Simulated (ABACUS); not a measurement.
**Band-structure run of TeO2 (part 2 of 2)**

TeO2 (P4₁2₁2, 12 atoms in the cell); Kohn-Sham DFT of a periodic cell, r2SCAN, SG15 ONCV 1.2 PBE, no spin polarisation (ABACUS 3.10.1); cutoff 1319.75 eV, fermi-dirac of 0.05 eV. The structure derives from an entry of the Crystallography Open Database. It belongs to a series of runs on one base structure; here: bands on the converged density.

Geometry of the input (Å; fractional positions):
```
4.7960  0.0000  0.0000
0.0000  4.7960  0.0000
0.0000  0.0000  7.6260
Te 0.5200  0.4800  0.7500
Te 0.9800  0.9800  0.5000
Te 0.4800  0.5200  0.2500
Te 0.0200  0.0200  0.0000
O  0.2680  0.1420  0.8180
O  0.3580  0.7680  0.0680
O  0.7320  0.8580  0.3180
O  0.6420  0.2320  0.5680
O  0.7680  0.3580  0.9320
O  0.8580  0.7320  0.6820
O  0.2320  0.6420  0.4320
O  0.1420  0.2680  0.1820
```

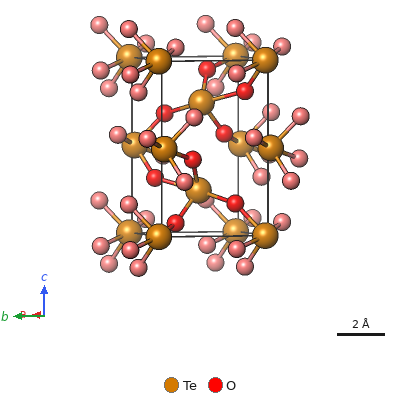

Figure 1. The structure (ball-and-stick view of the cell of the calculation, seen at an oblique angle; neighbours outside the cell are drawn fainter).

### Output, continued
```
      66        15.8332    6.73313e-51
      67        16.5861    1.94091e-57
      68        16.9605    1.08736e-60
      69        17.8779    1.16889e-68
      70        19.4452    2.84757e-82
      71        20.1120    4.60042e-88
      72        20.1372    2.77559e-88
      73        20.1372    2.77558e-88
      74        20.4416        0.00000

 2/15 kpoint (Cartesian) = 0.0000 0.017376 0.0000 (19081 pws)
       1       -28.7107      0.0350877
       2       -28.6936      0.0350877
       3       -28.6933      0.0350877
       4       -28.6842      0.0350877
       5       -28.6452      0.0350877
       6       -28.6443      0.0350877
       7       -28.6432      0.0350877
       8       -28.6432      0.0350877
       9       -28.6374      0.0350877
      10       -28.6369      0.0350877
      11       -28.6297      0.0350877
      12       -28.6296      0.0350877
      13       -28.5295      0.0350877
      14       -28.5264      0.0350877
      15       -28.5263      0.0350877
      16       -28.5242      0.0350877
      17       -28.5136      0.0350877
      18       -28.5039      0.0350877
      19       -28.5037      0.0350877
      20       -28.4990      0.0350877
      21       -12.4413      0.0350877
      22       -11.3759      0.0350877
      23       -11.3482      0.0350877
      24       -10.1023      0.0350877
      25       -9.99793      0.0350877
      26       -9.94914      0.0350877
      27       -9.84247      0.0350877
      28       -9.67082      0.0350877
      29       -4.05877      0.0350877
      30       -2.31468      0.0350877
      31       -2.24507      0.0350877
      32        1.32656      0.0350877
      33        1.61777      0.0350877
      34        2.66412      0.0350877
      35        3.16635      0.0350877
      36        3.23244      0.0350877
      37        3.82168      0.0350877
      38        4.07566      0.0350877
      39        4.21564      0.0350877
      40        4.23445      0.0350877
      41        5.31758      0.0350877
      42        5.34325      0.0350877
      43        5.48796      0.0350877
      44        5.67760      0.0350877
      45        5.99453      0.0350877
      46        6.21574      0.0350877
      47        6.36894      0.0350877
      48        6.57140      0.0350877
      49        7.09760      0.0350877
      50        7.16134      0.0350877
      51        7.31996      0.0350877
      52        7.39223      0.0350877
      53        7.61004      0.0350877
      54        7.61131      0.0350877
      55        7.85925      0.0350877
      56        8.06953      0.0350877
      57        11.7732    1.23734e-15
      58        12.9533    6.95424e-26
      59        13.1972    5.29940e-28
      60        13.2823    9.66007e-29
      61        13.9350    2.06880e-34
      62        13.9653    1.12835e-34
      63        14.2691    2.58986e-37
      64        15.3142    2.16643e-46
      65        15.7675    2.50569e-50
      66        15.8881    2.24473e-51
      67        16.5670    2.84613e-57
      68        16.9132    2.80084e-60
      69        18.0026    9.65862e-70
      70        19.3643    1.43445e-81
      71        19.8976    3.34932e-86
      72        20.1910    9.47380e-89
      73        20.3838        0.00000
      74        20.3944        0.00000

 3/15 kpoint (Cartesian) = 0.0000 0.034751 0.0000 (19113 pws)
       1       -28.7097      0.0350877
       2       -28.6945      0.0350877
       3       -28.6931      0.0350877
       4       -28.6849      0.0350877
       5       -28.6452      0.0350877
       6       -28.6444      0.0350877
       7       -28.6431      0.0350877
       8       -28.6431      0.0350877
       9       -28.6369      0.0350877
      10       -28.6366      0.0350877
      11       -28.6301      0.0350877
      12       -28.6300      0.0350877
      13       -28.5292      0.0350877
      14       -28.5264      0.0350877
      15       -28.5262      0.0350877
      16       -28.5244      0.0350877
      17       -28.5131      0.0350877
      18       -28.5042      0.0350877
      19       -28.5035      0.0350877
      20       -28.4994      0.0350877
      21       -12.3820      0.0350877
      22       -11.4042      0.0350877
      23       -11.2907      0.0350877
      24       -10.2026      0.0350877
      25       -10.0727      0.0350877
      26       -10.0396      0.0350877
      27       -9.77087      0.0350877
      28       -9.60866      0.0350877
      29       -3.94253      0.0350877
      30       -2.39834      0.0350877
      31       -2.12488      0.0350877
      32       0.980931      0.0350877
      33        1.64300      0.0350877
      34        2.43138      0.0350877
      35        3.12922      0.0350877
      36        3.27811      0.0350877
      37        3.77611      0.0350877
      38        4.01968      0.0350877
      39        4.35345      0.0350877
      40        4.40616      0.0350877
      41        5.29891      0.0350877
      42        5.32645      0.0350877
      43        5.62999      0.0350877
      44        5.82436      0.0350877
      45        5.98905      0.0350877
      46        6.04423      0.0350877
      47        6.47269      0.0350877
      48        6.65650      0.0350877
      49        7.04103      0.0350877
      50        7.12390      0.0350877
      51        7.41153      0.0350877
      52        7.45736      0.0350877
      53        7.64893      0.0350877
      54        7.64900      0.0350877
      55        7.84933      0.0350877
      56        8.19891      0.0350877
      57        11.7696    1.33101e-15
      58        12.7551    3.66422e-24
      59        13.0725    6.41692e-27
      60        13.3561    2.20848e-29
      61        14.0123    4.40768e-35
      62        14.0770    1.20691e-35
      63        14.3424    5.97987e-38
      64        15.2467    8.36642e-46
      65        15.6254    4.29374e-49
      66        15.9766    3.82209e-52
      67        16.5009    1.06711e-56
      68        16.7789    4.10611e-59
      69        18.3221    1.62042e-72
      70        19.2001    3.82987e-80
      71        19.8071    2.04493e-85
      72        20.2850        0.00000
      73        20.3503        0.00000
      74        20.4928        0.00000

 4/15 kpoint (Cartesian) = 0.0000 0.052127 0.0000 (19112 pws)
       1       -28.7081      0.0350877
       2       -28.6958      0.0350877
       3       -28.6928      0.0350877
       4       -28.6859      0.0350877
       5       -28.6451      0.0350877
       6       -28.6445      0.0350877
       7       -28.6429      0.0350877
       8       -28.6429      0.0350877
       9       -28.6362      0.0350877
      10       -28.6360      0.0350877
      11       -28.6307      0.0350877
      12       -28.6305      0.0350877
      13       -28.5289      0.0350877
      14       -28.5265      0.0350877
      15       -28.5261      0.0350877
      16       -28.5246      0.0350877
      17       -28.5122      0.0350877
      18       -28.5048      0.0350877
      19       -28.5032      0.0350877
      20       -28.5001      0.0350877
      21       -12.2863      0.0350877
      22       -11.4623      0.0350877
      23       -11.1979      0.0350877
      24       -10.3254      0.0350877
      25       -10.1458      0.0350877
      26       -10.1451      0.0350877
      27       -9.70359      0.0350877
      28       -9.56275      0.0350877
      29       -3.76650      0.0350877
      30       -2.52733      0.0350877
      31       -1.92790      0.0350877
      32       0.523923      0.0350877
      33        1.66727      0.0350877
      34        2.19267      0.0350877
      35        3.11872      0.0350877
      36        3.28777      0.0350877
      37        3.75806      0.0350877
      38        3.94621      0.0350877
      39        4.42681      0.0350877
      40        4.52306      0.0350877
      41        5.33054      0.0350877
      42        5.38298      0.0350877
      43        5.79266      0.0350877
      44        5.81581      0.0350877
      45        5.88699      0.0350877
      46        6.19248      0.0350877
      47        6.55865      0.0350877
      48        6.72739      0.0350877
      49        7.00155      0.0350877
      50        7.17695      0.0350877
      51        7.43539      0.0350877
      52        7.44166      0.0350877
      53        7.69517      0.0350877
      54        7.75851      0.0350877
      55        7.88428      0.0350877
      56        8.34018      0.0350877
      57        11.7986    7.44923e-16
      58        12.5357    2.95087e-22
      59        12.9152    1.49041e-25
      60        13.4060    8.12626e-30
      61        14.0912    9.09529e-36
      62        14.1574    2.42017e-36
      63        14.4882    3.24106e-39
      64        15.2325    1.11127e-45
      65        15.5029    4.97259e-48
      66        16.0084    2.02374e-52
      67        16.3770    1.27299e-55
      68        16.5828    2.07315e-57
      69        18.7281    4.81637e-76
      70        19.1001    2.83164e-79
      71        19.7716    4.16313e-85
      72        20.1563    1.89772e-88
      73        20.5733        0.00000
      74        20.5773        0.00000

 5/15 kpoint (Cartesian) = 0.0000 0.069502 0.0000 (19126 pws)
       1       -28.7062      0.0350877
       2       -28.6975      0.0350877
       3       -28.6922      0.0350877
       4       -28.6873      0.0350877
       5       -28.6451      0.0350877
       6       -28.6446      0.0350877
       7       -28.6427      0.0350877
       8       -28.6427      0.0350877
       9       -28.6354      0.0350877
      10       -28.6353      0.0350877
      11       -28.6315      0.0350877
      12       -28.6313      0.0350877
      13       -28.5284      0.0350877
      14       -28.5267      0.0350877
      15       -28.5259      0.0350877
      16       -28.5249      0.0350877
      17       -28.5110      0.0350877
      18       -28.5057      0.0350877
      19       -28.5028      0.0350877
      20       -28.5007      0.0350877
      21       -12.1595      0.0350877
      22       -11.5588      0.0350877
      23       -11.0743      0.0350877
      24       -10.4556      0.0350877
      25       -10.2425      0.0350877
      26       -10.2113      0.0350877
      27       -9.64367      0.0350877
      28       -9.53975      0.0350877
      29       -3.55245      0.0350877
      30       -2.69151      0.0350877
      31       -1.65754      0.0350877
      32      0.0288862      0.0350877
      33        1.68339      0.0350877
      34        1.99041      0.0350877
      35        3.14923      0.0350877
      36        3.27775      0.0350877
      37        3.76486      0.0350877
      38        3.87484      0.0350877
      39        4.42513      0.0350877
      40        4.53323      0.0350877
      41        5.38571      0.0350877
      42        5.43830      0.0350877
      43        5.76443      0.0350877
      44        5.77880      0.0350877
      45        6.08003      0.0350877
      46        6.33424      0.0350877
      47        6.68822      0.0350877
      48        6.72198      0.0350877
      49        7.04014      0.0350877
      50        7.21073      0.0350877
      51        7.41785      0.0350877
      52        7.47164      0.0350877
      53        7.63761      0.0350877
      54        7.85833      0.0350877
      55        8.03068      0.0350877
      56        8.43277      0.0350877
      57        11.8714    1.73473e-16
      58        12.3329    1.70140e-20
      59        12.8032    1.40079e-24
      60        13.3560    2.21019e-29
      61        14.1449    3.10910e-36
      62        14.2228    6.53998e-37
      63        14.6760    7.57201e-41
      64        15.2694    5.30585e-46
      65        15.4745    8.78349e-48
      66        15.9516    6.30571e-52
      67        16.2090    3.66429e-54
      68        16.3584    1.84383e-55
      69        19.1034    2.64948e-79
      70        19.1078    2.42441e-79
      71        19.7615    5.09298e-85
      72        20.0098    3.55023e-87
      73        20.7154        0.00000
      74        20.7189        0.00000

 6/15 kpoint (Cartesian) = 0.0000 0.086878 0.0000 (19114 pws)
       1       -28.7039      0.0350877
       2       -28.6995      0.0350877
       3       -28.6913      0.0350877
       4       -28.6887      0.0350877
       5       -28.6450      0.0350877
       6       -28.6448      0.0350877
       7       -28.6425      0.0350877
       8       -28.6425      0.0350877
       9       -28.6346      0.0350877
      10       -28.6344      0.0350877
      11       -28.6324      0.0350877
      12       -28.6321      0.0350877
      13       -28.5279      0.0350877
      14       -28.5270      0.0350877
      15       -28.5257      0.0350877
      16       -28.5252      0.0350877
      17       -28.5097      0.0350877
      18       -28.5068      0.0350877
      19       -28.5024      0.0350877
      20       -28.5013      0.0350877
      21       -12.0097      0.0350877
      22       -11.6922      0.0350877
      23       -10.9269      0.0350877
      24       -10.6031      0.0350877
      25       -10.2954      0.0350877
      26       -10.2654      0.0350877
      27       -9.59414      0.0350877
      28       -9.53907      0.0350877
      29       -3.32279      0.0350877
      30       -2.88294      0.0350877
      31       -1.31774      0.0350877
      32      -0.459921      0.0350877
      33        1.70318      0.0350877
      34        1.84184      0.0350877
      35        3.20073      0.0350877
      36        3.26281      0.0350877
      37        3.78309      0.0350877
      38        3.82480      0.0350877
      39        4.40533      0.0350877
      40        4.47369      0.0350877
      41        5.42065      0.0350877
      42        5.44283      0.0350877
      43        5.74049      0.0350877
      44        5.79190      0.0350877
      45        6.35429      0.0350877
      46        6.40016      0.0350877
      47        6.63501      0.0350877
      48        6.77629      0.0350877
      49        7.16691      0.0350877
      50        7.19898      0.0350877
      51        7.37180      0.0350877
      52        7.47195      0.0350877
      53        7.65627      0.0350877
      54        7.87570      0.0350877
      55        8.20955      0.0350877
      56        8.44144      0.0350877
      57        11.9610    2.89465e-17
      58        12.1684    4.57213e-19
      59        12.8188    1.02575e-24
      60        13.1901    6.10394e-28
      61        14.1866    1.35018e-36
      62        14.2529    3.58223e-37
      63        14.8971    9.10101e-43
      64        15.2712    5.12203e-46
      65        15.5669    1.38288e-48
      66        15.8493    4.87653e-51
      67        16.0410    1.05405e-52
      68        16.1448    1.32178e-53
      69        19.1936    4.36316e-80
      70        19.3132    3.99039e-81
      71        19.7821    3.37544e-85
      72        19.8875    4.10132e-86
      73        20.7154        0.00000
      74        20.8682        0.00000

[... levels at 9 further k points ...]

 --------------------------------------------
 !FINAL_ETOT_IS -12937.88086990913 eV
 --------------------------------------------

 Output bands in file: OUT.TeO2/BANDS_1.dat
```

### Standard output
```
1,Total thread number: 4,Local thread limit: 96
                              ABACUS v3.10.1

               Atomic-orbital Based Ab-initio Computation at UStc

 dft_functional readin is: MGGA_X_R2SCAN+MGGA_C_R2SCAN
 dft_functional in pseudopot file is: PBE
 Please make sure this is what you need
 dft_functional readin is: MGGA_X_R2SCAN+MGGA_C_R2SCAN
 dft_functional in pseudopot file is: PBE
 Please make sure this is what you need

%%%%%%%%%%%%%%%%%%%%%%%%%%%%%%%%%%%%%%%%%%%%%%%%%%%%%%%%%%%%%%%%%%%%%%%%%%%%%%%%%%%%%%%%%%%%%%%%%%%%%%%%%
 Warning: the number of valence electrons in pseudopotential > 6 for Te: [Kr] 4d10 5s2 5p4
 Pseudopotentials with additional electrons can yield (more) accurate outcomes, but may be less efficient.
 If you're confident that your chosen pseudopotential is appropriate, you can safely ignore this warning.
%%%%%%%%%%%%%%%%%%%%%%%%%%%%%%%%%%%%%%%%%%%%%%%%%%%%%%%%%%%%%%%%%%%%%%%%%%%%%%%%%%%%%%%%%%%%%%%%%%%%%%%%%

 UNIFORM GRID DIM        : 60 * 60 * 96
 UNIFORM GRID DIM(BIG)   : 60 * 60 * 96
func,idMGGA_X_R2SCAN 497
func,idMGGA_C_R2SCAN 498
 ---------------------------------------------------------
 ---------------------------------------------------------
 SPIN    KPOINTS         PROCESSORS  THREADS
 1       57              4           4
 ---------------------------------------------------------
 Use plane wave basis
 ---------------------------------------------------------
 ELEMENT NATOM       XC
 Te      4
 O       8
 ---------------------------------------------------------
 Initial plane wave basis and FFT box
 ---------------------------------------------------------
 -------------------------------------------
 NONSELF-CONSISTENT :
 -------------------------------------------
 START CHARGE      : file
 ITER       ETOT/eV          EDIFF/eV         DRHO         DKIN
 DA1     -1.29378809e+04   0.00000000e+00   0.0000e+00   0.0000e+00
```

### Key numbers

| quantity | value |
| --- | --- |
| outcome | converged |
| space group (tolerance 0.01 Å) | P4₁2₁2 (92) |
| electrons treated | 112 |
| Fermi energy of the self-consistent step | 10.224 eV |
| gap on the band path | 3.10 eV |

Hardware used: 4 MPI ranks of AMD EPYC 9B45 (Zen 5). The host was shared with other jobs.
